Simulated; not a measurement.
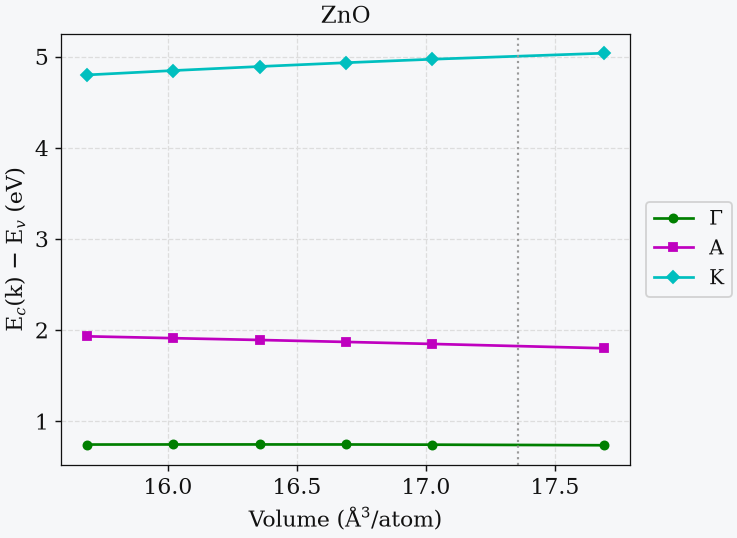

Lowest conduction level at each named k point, counted from the valence-band top at Γ. One run is left out (dotted line).

System: ZnO, space group P6_3/mmc, 4 atoms in the cell. The cell is scaled at fixed shape and fractional positions. At 16.69 Å³/atom, a = 3.288 Å, c = 7.130 Å (hexagonal axes). Level of theory: LDA, built-in PAW, no spin polarisation, no spin-orbit coupling, 9×9×4 k mesh, 420 eV cutoff.

| volume | Γ (eV) | A (eV) | K (eV) |
| --- | --- | --- | --- |
| 15.69 Å³/atom | 0.74 | 1.93 | 4.80 |
| 16.02 Å³/atom | 0.75 | 1.91 | 4.85 |
| 16.36 Å³/atom | 0.75 | 1.89 | 4.89 |
| 16.69 Å³/atom | 0.75 | 1.87 | 4.93 |
| 17.02 Å³/atom | 0.74 | 1.85 | 4.97 |
| 17.69 Å³/atom | 0.74 | 1.80 | 5.04 |

Fill in the row for 17.36 Å³/atom.

Fits through the other points against the logarithm of the volume give 0.74 eV at Γ, 1.83 eV at A and 5.01 eV at K (straight lines). The run itself gives 0.74, 1.83 and 5.01 eV, within 0.01 eV of the estimates.

Which of these conduction levels is lowest, and does that change?

The lowest is the one at Γ, over the whole range, so among these points the gap stays direct.

What are the deformation potentials dE/d ln V?

Straight lines against ln V have slopes of −0.1 eV at Γ, −1.1 eV at A and +2.0 eV at K.

The PAW data sets were made with another functional. LDA, GGA and most meta-GGA functionals understate gaps. The usual form of ZnO is wurtzite.

Wall times with 4 atoms in the input: LDA single point (6 runs), 2.1 to 3 s each; LDA band structure, 9.1 s. They ran on one thread of Intel Xeon at 2.3 GHz. Launch command: `dft run input.yaml --threads 1 --pin off --max-ram 3584MiB --backend cpu --events-out ev --progress --plain --runs-dir out`. The times give a sense of scale, and aren't a controlled comparison. The hosts were shared, and the program was a development build.
